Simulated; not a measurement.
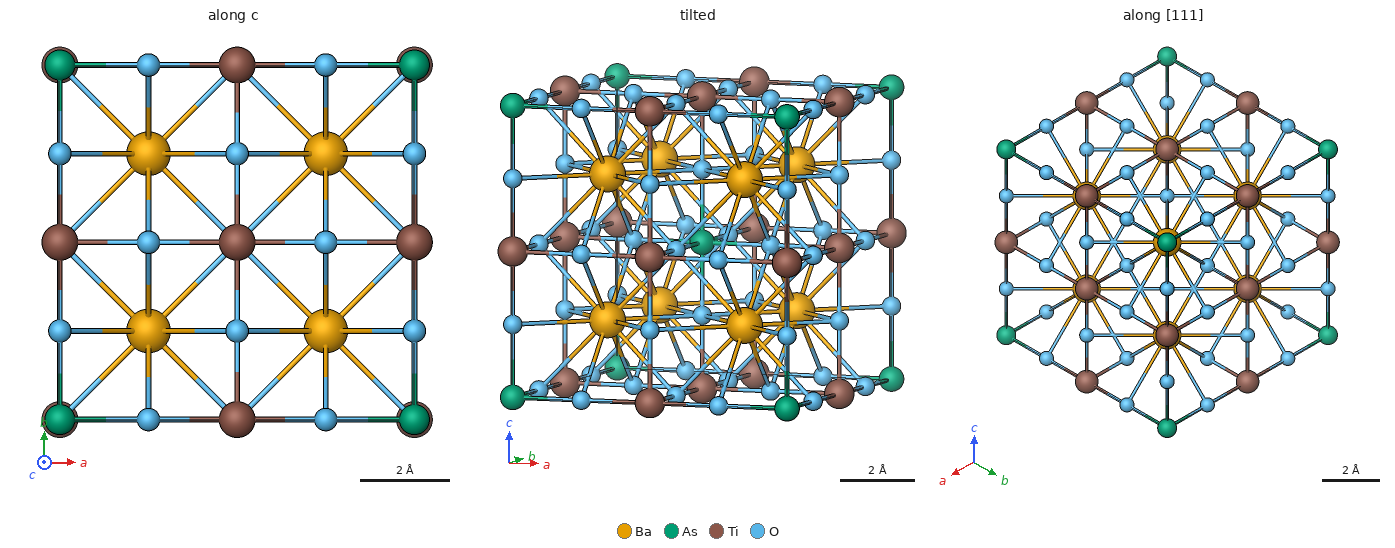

The figure gives a ball-and-stick picture of the atoms, viewed along the c axis, slightly off an axis and along [111]. The conventional unit cell is outlined; an atom on or near a face, edge or corner is repeated at each equivalent position.

The lattice constants are a = 8.01 Å, b = 8.01 Å, c = 8.01 Å, α = 90.00°, β = 90.00°, γ = 90.00°.

Bonds are drawn for As–O up to 2.15 Å, Ba–O up to 3.57 Å, O–Ti up to 2.52 Å (cut-off distances).

The composition is Ba₄Ti₃AsO₁₂.

What lattice type does the structure have?

Answer. Body-centred cubic.

How many neighbours does As have, and of what kind?

Answer. Each As has six O in an octahedral arrangement at about 2.0 Å.

Describe the connectivity.

Answer. The bonds build a three-dimensional framework.

It goes back to a structure as deposited in the Crystallography Open Database, repeated into a supercell with a point defect put in. Earlier steps of the study may have refined or changed the cell and positions. It was the input of a calculation with the program.

At this level of theory the cell isn't at rest (force components up to 1.7 eV/Å), so its distances can differ from those at equilibrium, the more so the softer the solid.

Timing: the run behind this (20 atoms in its input) needed 14 s (wall time) on one thread of Intel Xeon Platinum 8488C (Sapphire Rapids), with a peak memory of 0.78 GiB. Command: `dft run input.yaml --threads 1 --pin off --max-ram 3072MiB --backend cpu --events-out ev --progress --plain --runs-dir out`. The host was shared, and the program was a development build.
